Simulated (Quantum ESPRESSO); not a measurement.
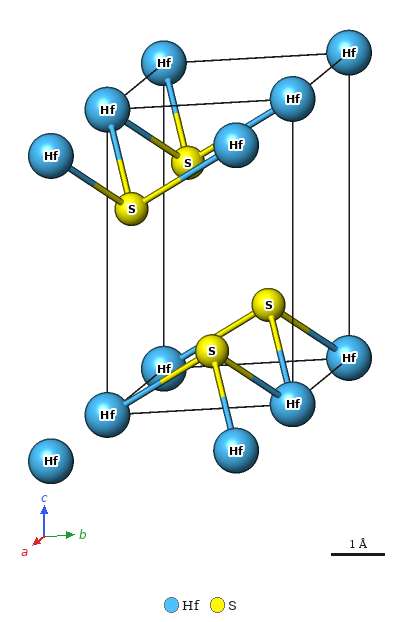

The structure as given in the input (ball-and-stick view of the cell of the calculation, repeated 2 × 1 × 1, seen slightly off an axis). An atom can appear more than once, as a periodic image. Near neighbours in the periodic cell (some may lie outside the picture): Hf has 6 S at 2.54 Å; S has 3 Hf at 2.54 Å.

Run report: HfS₂, relaxation of cell and atoms (part 1 of 3)

HfS₂ (P-3m1, 3 atoms in the cell), computed with Kohn-Sham DFT of a periodic cell, WC, PseudoDojo 0.4.1 SR PBE standard, no spin polarisation (Quantum ESPRESSO 7.5).

The structure derives from a Materials Project entry.

**The program's output**
```
This program is part of the open-source Quantum ESPRESSO suite
     for quantum simulation of materials; please cite
         "P. Giannozzi et al., J. Phys.:Condens. Matter 21 395502 (2009);
         "P. Giannozzi et al., J. Phys.:Condens. Matter 29 465901 (2017);
         "P. Giannozzi et al., J. Chem. Phys. 152 154105 (2020);
          URL
     in publications or presentations arising from this work. More details at

     IMPORTANT: XC functional enforced from input :
     Exchange-correlation= WC
                           (   1   4  11   4   0   0   0)
     Any further DFT definition will be discarded
     Please, verify this is what you really want

     Message from routine setup:
     using ibrav=0 with symmetry is DISCOURAGED, use correct ibrav instead

     G-vector sticks info
     --------------------
     sticks:   dense  smooth     PW     G-vecs:    dense   smooth      PW
     Sum         757     757    211                27991    27991    4379

     Using Slab Decomposition

     bravais-lattice index     =            0
     lattice parameter (alat)  =       6.8780  a.u.
     unit-cell volume          =     468.8181 (a.u.)^3
     number of atoms/cell      =            3
     number of atomic types    =            2
     number of electrons       =        24.00
     number of Kohn-Sham states=           19
     kinetic-energy cutoff     =      58.0000  Ry
     charge density cutoff     =     232.0000  Ry
     scf convergence threshold =      6.0E-10
     mixing beta               =       0.5000
     number of iterations used =            8  plain     mixing
     energy convergence thresh.=      1.0E-05
     force convergence thresh. =      4.0E-04
     press convergence thresh. =      3.0E-01
     Exchange-correlation= WC
                           (   1   4  11   4   0   0   0)
     nstep                     =           40

     celldm(1)=   6.877968  celldm(2)=   0.000000  celldm(3)=   0.000000
     celldm(4)=   0.000000  celldm(5)=   0.000000  celldm(6)=   0.000000

     crystal axes: (cart. coord. in units of alat)
               a(1) = (   1.000000   0.000000   0.000000 )
               a(2) = (  -0.500000   0.866025   0.000000 )
               a(3) = (   0.000000   0.000000   1.663770 )

     reciprocal axes: (cart. coord. in units 2 pi/alat)
               b(1) = (  1.000000  0.577350 -0.000000 )
               b(2) = (  0.000000  1.154701  0.000000 )
               b(3) = (  0.000000 -0.000000  0.601045 )

     PseudoPot. # 1 for Hf read from file:
     Hf.upf
     Pseudo is Norm-conserving + core correction, Zval = 12.0
     Generated using ONCVPSP code by D. R. Hamann
     Using radial grid of 1656 points,  8 beta functions with:
                l(1) =   0
                l(2) =   0
                l(3) =   1
                l(4) =   1
                l(5) =   2
                l(6) =   2
                l(7) =   3
                l(8) =   3

     PseudoPot. # 2 for S  read from file:
     S.upf
     Pseudo is Norm-conserving + core correction, Zval =  6.0
     Generated using ONCVPSP code by D. R. Hamann
     Using radial grid of 1146 points,  6 beta functions with:
                l(1) =   0
                l(2) =   0
                l(3) =   1
                l(4) =   1
                l(5) =   2
                l(6) =   2

     atomic species   valence    mass     pseudopotential
     Hf               12.00   178.49000     Hf( 1.00)
     S                 6.00    32.06000     S ( 1.00)

     12 Sym. Ops., with inversion, found

   Cartesian axes

     site n.     atom                  positions (alat units)
         1        Hf     tau(   1) = (   0.0000000   0.0000000   0.0000000  )
         2        S      tau(   2) = (  -0.0000000   0.5773503   0.3927294  )
         3        S      tau(   3) = (   0.5000000   0.2886751   1.2710402  )

     number of k points=    40  Fermi-Dirac smearing, width (Ry)=  0.0037
                       cart. coord. in units 2pi/alat
        k(    1) = (   0.0000000   0.0000000   0.0000000), wk =   0.0062500
        k(    2) = (   0.0000000   0.0000000   0.1202090), wk =   0.0125000
        k(    3) = (   0.0000000   0.0000000   0.2404179), wk =   0.0125000
        k(    4) = (   0.0000000   0.1443376   0.0000000), wk =   0.0375000
        k(    5) = (   0.0000000   0.1443376   0.1202090), wk =   0.0375000
        k(    6) = (   0.0000000   0.1443376   0.2404179), wk =   0.0375000
        k(    7) = (   0.0000000   0.2886751   0.0000000), wk =   0.0375000
        k(    8) = (   0.0000000   0.2886751   0.1202090), wk =   0.0375000
        k(    9) = (   0.0000000   0.2886751   0.2404179), wk =   0.0375000
        k(   10) = (   0.0000000   0.4330127   0.0000000), wk =   0.0375000
        k(   11) = (   0.0000000   0.4330127   0.1202090), wk =   0.0375000
        k(   12) = (   0.0000000   0.4330127   0.2404179), wk =   0.0375000
        k(   13) = (   0.0000000  -0.5773503   0.0000000), wk =   0.0187500
        k(   14) = (   0.0000000  -0.5773503   0.1202090), wk =   0.0375000
        k(   15) = (   0.0000000  -0.5773503   0.2404179), wk =   0.0375000
        k(   16) = (   0.1250000   0.2165064   0.0000000), wk =   0.0375000
        k(   17) = (   0.1250000   0.2165064   0.1202090), wk =   0.0750000
        k(   18) = (   0.1250000   0.2165064   0.2404179), wk =   0.0750000
        k(   19) = (   0.1250000   0.3608439   0.0000000), wk =   0.0750000
        k(   20) = (   0.1250000   0.3608439   0.1202090), wk =   0.0750000
        k(   21) = (   0.1250000   0.3608439   0.2404179), wk =   0.0750000
        k(   22) = (   0.1250000   0.5051815   0.0000000), wk =   0.0750000
        k(   23) = (   0.1250000   0.5051815   0.1202090), wk =   0.0750000
        k(   24) = (   0.1250000   0.5051815   0.2404179), wk =   0.0750000
        k(   25) = (   0.2500000   0.4330127   0.0000000), wk =   0.0375000
        k(   26) = (   0.2500000   0.4330127   0.1202090), wk =   0.0750000
        k(   27) = (   0.2500000   0.4330127   0.2404179), wk =   0.0750000
        k(   28) = (   0.2500000   0.5773503   0.0000000), wk =   0.0375000
        k(   29) = (   0.2500000   0.5773503   0.1202090), wk =   0.0750000
        k(   30) = (   0.2500000   0.5773503   0.2404179), wk =   0.0750000
        k(   31) = (   0.0000000   0.1443376  -0.1202090), wk =   0.0375000
        k(   32) = (   0.0000000   0.1443376  -0.2404179), wk =   0.0375000
        k(   33) = (   0.0000000   0.2886751  -0.1202090), wk =   0.0375000
        k(   34) = (   0.0000000   0.2886751  -0.2404179), wk =   0.0375000
        k(   35) = (   0.0000000   0.4330127  -0.1202090), wk =   0.0375000
        k(   36) = (   0.0000000   0.4330127  -0.2404179), wk =   0.0375000
        k(   37) = (  -0.1250000   0.3608439  -0.1202090), wk =   0.0750000
        k(   38) = (  -0.1250000   0.3608439  -0.2404179), wk =   0.0750000
        k(   39) = (  -0.1250000   0.5051815  -0.1202090), wk =   0.0750000
        k(   40) = (  -0.1250000   0.5051815  -0.2404179), wk =   0.0750000

     Dense  grid:    27991 G-vectors     FFT dimensions: (  36,  36,  60)

     Initial potential from superposition of free atoms

     starting charge      23.9981, renormalised to      24.0000
     Starting wfcs are   18 randomized atomic wfcs +    1 random wfcs

     Self-consistent Calculation

     iteration #  1     ecut=    58.00 Ry     beta= 0.50
     Davidson diagonalization with overlap
     ethr =  1.00E-02,  avg # of iterations =  4.8

     Threshold (ethr) on eigenvalues was too large:
     Diagonalizing with lowered threshold

     Davidson diagonalization with overlap
     ethr =  7.70E-04,  avg # of iterations =  1.3

     total energy              =    -157.08732219 Ry
     estimated scf accuracy    <       0.18473629 Ry

     iteration #  2     ecut=    58.00 Ry     beta= 0.50
     Davidson diagonalization with overlap
     ethr =  7.70E-04,  avg # of iterations =  2.0

     total energy              =    -157.11694482 Ry
     estimated scf accuracy    <       0.05298174 Ry

     iteration #  3     ecut=    58.00 Ry     beta= 0.50
     Davidson diagonalization with overlap
     ethr =  2.21E-04,  avg # of iterations =  2.6

     total energy              =    -157.13038912 Ry
     estimated scf accuracy    <       0.01290644 Ry

     iteration #  4     ecut=    58.00 Ry     beta= 0.50
     Davidson diagonalization with overlap
     ethr =  5.38E-05,  avg # of iterations =  2.1

     total energy              =    -157.13215511 Ry
     estimated scf accuracy    <       0.00072049 Ry

     iteration #  5     ecut=    58.00 Ry     beta= 0.50
     Davidson diagonalization with overlap
     ethr =  3.00E-06,  avg # of iterations =  5.3

     total energy              =    -157.13221590 Ry
     estimated scf accuracy    <       0.00008372 Ry

     iteration #  6     ecut=    58.00 Ry     beta= 0.50
     Davidson diagonalization with overlap
     ethr =  3.49E-07,  avg # of iterations =  2.2

     total energy              =    -157.13223647 Ry
     estimated scf accuracy    <       0.00000098 Ry

     iteration #  7     ecut=    58.00 Ry     beta= 0.50
     Davidson diagonalization with overlap
     ethr =  4.06E-09,  avg # of iterations =  4.0

     total energy              =    -157.13223692 Ry
     estimated scf accuracy    <       0.00000041 Ry

     iteration #  8     ecut=    58.00 Ry     beta= 0.50
     Davidson diagonalization with overlap
     ethr =  1.69E-09,  avg # of iterations =  2.0

     total energy              =    -157.13223704 Ry
     estimated scf accuracy    <       0.00000005 Ry

     iteration #  9     ecut=    58.00 Ry     beta= 0.50
     Davidson diagonalization with overlap
     ethr =  2.05E-10,  avg # of iterations =  2.0

     total energy              =    -157.13223705 Ry
     estimated scf accuracy    <          4.1E-09 Ry

     iteration # 10     ecut=    58.00 Ry     beta= 0.50
     Davidson diagonalization with overlap
     ethr =  1.70E-11,  avg # of iterations =  2.1

     End of self-consistent calculation

          k = 0.0000 0.0000 0.0000 (  3489 PWs)   bands (ev):

   -55.1820 -23.8834 -23.7754 -23.7754  -6.3595  -4.6842   2.0593   3.8819
     3.8819   6.5853   6.6222   6.6222   8.6158   8.6158   9.2931  11.9987
    12.2109  12.2109  12.4110

          k = 0.0000 0.0000 0.1202 (  3508 PWs)   bands (ev):

   -55.1820 -23.8834 -23.7754 -23.7754  -6.3094  -4.7765   2.3104   3.8907
     3.8907   6.0550   6.5907   6.5907   8.6053   8.6053   9.4237  12.3162
    12.3162  12.4117  12.6162

          k = 0.0000 0.0000 0.2404 (  3532 PWs)   bands (ev):

   -55.1820 -23.8835 -23.7754 -23.7754  -6.2157  -4.9358   2.8453   3.9053
     3.9053   5.1874   6.5405   6.5405   8.5882   8.5882   9.5291  12.4989
    12.4989  12.6962  13.6217

          k = 0.0000 0.1443 0.0000 (  3507 PWs)   bands (ev):

   -55.1810 -23.8778 -23.8044 -23.7819  -6.1786  -4.7136   2.2761   3.6695
     3.9781   5.5792   6.2128   6.6504   8.6137   9.1186   9.5758  11.6760
    12.1673  12.7489  13.6284

          k = 0.0000 0.1443 0.1202 (  3515 PWs)   bands (ev):

   -55.1810 -23.8778 -23.8044 -23.7819  -6.1311  -4.7932   2.4748   3.6650
     3.9697   5.5033   6.2368   6.3202   8.5983   9.1058   9.7990  11.6784
    12.1064  13.0782  13.8222

          k = 0.0000 0.1443 0.2404 (  3515 PWs)   bands (ev):

   -55.1810 -23.8779 -23.8044 -23.7819  -6.0381  -4.9394   2.9574   3.5218
     3.9868   5.5230   5.6979   6.1818   8.5784   9.1019   9.9937  11.7342
    12.2763  13.5722  14.1858

          k = 0.0000 0.2887 0.0000 (  3510 PWs)   bands (ev):

   -55.1788 -23.8747 -23.8632 -23.7975  -5.7123  -4.7782   2.7751   3.4162
     4.0323   4.1633   5.6610   6.2707   8.2892   9.8722  10.1462  12.0569
    12.3615  14.0395  14.5207

          k = 0.0000 0.2887 0.1202 (  3496 PWs)   bands (ev):

   -55.1788 -23.8747 -23.8632 -23.7975  -5.6841  -4.8130   2.6716   3.5286
     4.0355   4.1267   5.7300   6.3671   8.2206   9.8840  10.4070  11.6837
    12.1739  13.8875  14.2567

          k = 0.0000 0.2887 0.2404 (  3495 PWs)   bands (ev):

   -55.1788 -23.8747 -23.8633 -23.7975  -5.5981  -4.9248   2.7836   3.3583
     4.1305   4.3523   5.7102   6.0783   8.1943   9.9141  10.5664  11.5152
    12.2067  13.7816  14.1859

          k = 0.0000 0.4330 0.0000 (  3498 PWs)   bands (ev):

   -55.1765 -23.9420 -23.8503 -23.8131  -5.2351  -4.7779   2.2879   3.5949
     3.8676   4.2217   5.4108   5.4331   8.0093  10.4162  10.6555  12.6177
    12.8543  13.9092  14.1621

          k = 0.0000 0.4330 0.1202 (  3498 PWs)   bands (ev):

   -55.1765 -23.9420 -23.8504 -23.8131  -5.2674  -4.7323   2.1742   3.2867
     4.1489   4.1659   5.5266   5.8007   7.9352  10.4135  10.6699  12.4822
    12.6318  13.4289  13.5295

          k = 0.0000 0.4330 0.2404 (  3489 PWs)   bands (ev):

   -55.1765 -23.9420 -23.8504 -23.8131  -5.2416  -4.7595   2.1323   3.1381
     4.1321   4.4267   5.5774   5.8731   7.8654  10.4439  10.6281  12.4917
    12.5372  13.0707  13.3390

          k = 0.0000-0.5774 0.0000 (  3498 PWs)   bands (ev):

   -55.1756 -23.9699 -23.8447 -23.8195  -5.1097  -4.6707   1.8149   3.7838
     4.1960   4.2347   4.8861   5.4152   7.9122  10.6618  10.6654  12.9337
    13.1107  13.1967  14.5780

          k = 0.0000-0.5774 0.1202 (  3494 PWs)   bands (ev):

   -55.1756 -23.9699 -23.8447 -23.8195  -5.1316  -4.6415   1.7850   3.5559
     4.1559   4.3004   5.2074   5.4793   7.8785  10.6617  10.6723  12.5398
    12.9407  13.5345  14.1042

          k = 0.0000-0.5774 0.2404 (  3492 PWs)   bands (ev):

   -55.1756 -23.9699 -23.8448 -23.8195  -5.1625  -4.5987   1.7333   3.3408
     4.0975   4.3479   5.5772   5.6679   7.7877  10.6550  10.6977  12.3641
    12.7058  13.1390  14.1118

          k = 0.1250 0.2165 0.0000 (  3499 PWs)   bands (ev):

   -55.1794 -23.8683 -23.8503 -23.7961  -5.8522  -4.7622   2.6713   3.4585
     4.0136   4.6040   5.5094   6.4858   8.8641   9.1808  10.1636  11.7724
    12.0984  14.0195  14.7967

          k = 0.1250 0.2165 0.1202 (  3501 PWs)   bands (ev):

   -55.1794 -23.8683 -23.8503 -23.7961  -5.8065  -4.8278   2.7724   3.4532
     4.0030   4.6485   5.4985   6.3165   8.9042   9.1113  10.3024  11.8384
    11.8962  14.2682  14.7735

          k = 0.1250 0.2165 0.2404 (  3509 PWs)   bands (ev):

   -55.1794 -23.8684 -23.8502 -23.7961  -5.7172  -4.9485   2.9949   3.3456
     4.0244   4.7935   5.4596   5.9890   8.9691   9.0309  10.5306  11.6180
    11.9290  14.5447  14.8069

          k = 0.1250 0.3608 0.0000 (  3487 PWs)   bands (ev):

   -55.1772 -23.9118 -23.8548 -23.8188  -5.3508  -4.8146   2.8431   3.4392
     3.5965   4.2406   4.9904   5.8782   8.6487   9.7803  10.7474  11.7332
    13.1592  14.2772  15.0047

          k = 0.1250 0.3608 0.1202 (  3492 PWs)   bands (ev):

   -55.1772 -23.9118 -23.8548 -23.8188  -5.3406  -4.8224   2.6871   3.2308
     3.9607   4.2056   5.0612   6.0202   8.5455   9.8580  10.7725  11.6535
    12.6948  14.0644  14.7134

          k = 0.1250 0.3608 0.2404 (  3491 PWs)   bands (ev):

   -55.1772 -23.9117 -23.8549 -23.8188  -5.2728  -4.8989   2.6431   3.0694
     4.1446   4.4197   5.0504   5.9387   8.5430   9.7608  10.7376  11.8484
    12.3227  14.0390  14.4578

          k = 0.1250 0.5052 0.0000 (  3498 PWs)   bands (ev):

   -55.1756 -23.9543 -23.8450 -23.8353  -5.0536  -4.7342   2.1048   3.4888
     4.2185   4.2406   4.7771   5.1636   8.5288  10.3358  10.6347  12.2867
    13.0969  14.2932  14.4197

          k = 0.1250 0.5052 0.1202 (  3492 PWs)   bands (ev):

   -55.1756 -23.9543 -23.8450 -23.8353  -5.0919  -4.6866   2.0530   3.2977
     4.1337   4.3839   4.8605   5.4498   8.4204  10.3497  10.6520  12.2211
    12.9871  14.0084  14.1459

          k = 0.1250 0.5052 0.2404 (  3494 PWs)   bands (ev):

   -55.1756 -23.9543 -23.8451 -23.8353  -5.1017  -4.6723   2.0181   3.1633
     4.1044   4.4736   4.9644   5.6379   8.3187  10.3239  10.6662  12.2105
    13.0535  13.5084  13.8923

          k = 0.2500 0.4330 0.0000 (  3486 PWs)   bands (ev):

   -55.1756 -23.9325 -23.8583 -23.8442  -4.9530  -4.8420   2.5877   3.2702
     3.7782   4.2062   4.5370   5.4125   9.1386   9.9518  10.5872  11.8383
    13.3681  14.0336  15.4963

          k = 0.2500 0.4330 0.1202 (  3494 PWs)   bands (ev):

   -55.1756 -23.9325 -23.8583 -23.8443  -4.9441  -4.8501   2.5684   3.1295
     3.8367   4.3502   4.5686   5.4082   9.1553   9.7851  10.6223  11.9269
    13.2910  14.3605  14.8148

          k = 0.2500 0.4330 0.2404 (  3504 PWs)   bands (ev):

   -55.1756 -23.9325 -23.8583 -23.8443  -4.9247  -4.8681   2.5367   2.9730
     3.9160   4.4254   4.7177   5.4133   9.1940   9.5376  10.6548  12.0341
    13.2148  14.4612  14.8908

          k = 0.2500 0.5774 0.0000 (  3496 PWs)   bands (ev):

   -55.1750 -23.9338 -23.8808 -23.8410  -4.8728  -4.7518   2.4409   3.2267
     3.5386   4.5174   4.5750   5.0654   9.1483  10.2512  10.4293  12.1461
    12.6924  14.0126  15.7182

          k = 0.2500 0.5774 0.1202 (  3492 PWs)   bands (ev):

   -55.1750 -23.9338 -23.8808 -23.8411  -4.8845  -4.7397   2.4534   3.1653
     3.5240   4.5493   4.6574   5.0555   9.1353  10.1739  10.4062  12.1949
    12.8857  14.2006  15.3745

          k = 0.2500 0.5774 0.2404 (  3508 PWs)   bands (ev):

   -55.1750 -23.9338 -23.8808 -23.8411  -4.9001  -4.7235   2.4673   3.0819
     3.5380   4.4716   4.7942   5.1261   9.0987  10.0997  10.3305  12.3180
    13.2797  14.3121  14.7969

          k = 0.0000 0.1443-0.1202 (  3515 PWs)   bands (ev):

   -55.1810 -23.8778 -23.8044 -23.7819  -6.1282  -4.7988   2.5033   3.6303
     4.0011   5.5755   6.1432   6.2812   8.5868   9.1229   9.7174  11.6254
    12.3804  13.1514  13.6815

          k = 0.0000 0.1443-0.2404 (  3515 PWs)   bands (ev):

   -55.1810 -23.8779 -23.8044 -23.7819  -6.0358  -4.9432   2.9894   3.4952
     4.0066   5.4728   5.7656   6.1243   8.5645   9.1124   9.9476  11.6596
    12.4536  13.7380  14.0271

          k = 0.0000 0.2887-0.1202 (  3496 PWs)   bands (ev):

   -55.1788 -23.8747 -23.8632 -23.7975  -5.6547  -4.8576   3.0069   3.2114
     4.1919   4.2170   5.5972   5.9945   8.2749   9.8940  10.1230  12.0680
    12.5237  13.9817  14.8644

          k = 0.0000 0.2887-0.2404 (  3495 PWs)   bands (ev):

   -55.1788 -23.8747 -23.8633 -23.7975  -5.5737  -4.9585   2.9800   3.2270
     4.1701   4.4220   5.6289   5.8510   8.2166   9.9185  10.3181  11.7758
    12.4228  13.9764  14.5940

          k = 0.0000 0.4330-0.1202 (  3498 PWs)   bands (ev):

   -55.1765 -23.9420 -23.8504 -23.8131  -5.1757  -4.8469   2.3120   3.4317
     4.2190   4.2230   5.1915   5.4295   8.0006  10.4453  10.5940  12.7890
    12.8402  13.5673  14.4830

          k = 0.0000 0.4330-0.2404 (  3489 PWs)   bands (ev):

   -55.1765 -23.9420 -23.8504 -23.8131  -5.1824  -4.8329   2.2148   3.2001
     4.1617   4.5092   5.4700   5.5201   7.9193  10.4637  10.5815  12.6084
    12.7173  13.1713  13.8556

          k =-0.1250 0.3608-0.1202 (  3492 PWs)   bands (ev):

   -55.1772 -23.9118 -23.8548 -23.8188  -5.2943  -4.8812   2.8836   3.1907
     3.8820   4.3654   4.9407   5.7188   8.7214   9.6222  10.7414  11.9107
    12.9552  14.2970  14.9543

          k =-0.1250 0.3608-0.2404 (  3491 PWs)   bands (ev):

   -55.1772 -23.9117 -23.8549 -23.8188  -5.2308  -4.9485   2.7469   3.0508
     4.1280   4.5196   4.9674   5.7370   8.6463   9.6271  10.7291  11.9573
    12.4631  14.4316  14.5227

          k =-0.1250 0.5052-0.1202 (  3492 PWs)   bands (ev):

   -55.1756 -23.9543 -23.8450 -23.8353  -5.0389  -4.7501   2.1033   3.3997
     4.1891   4.3838   4.8070   5.1643   8.5103  10.2893  10.6444  12.2832
    13.1899  14.0088  14.4777

          k =-0.1250 0.5052-0.2404 (  3494 PWs)   bands (ev):
```

Time and hardware: the WC cell relaxation behind this (3 atoms in its input) took 5.7 min of wall time on one thread of Intel Xeon 6985P-C (Granite Rapids). The command was `OMP_NUM_THREADS=1 pw.x -in pw.in > pw.out`. The host was shared with other jobs.
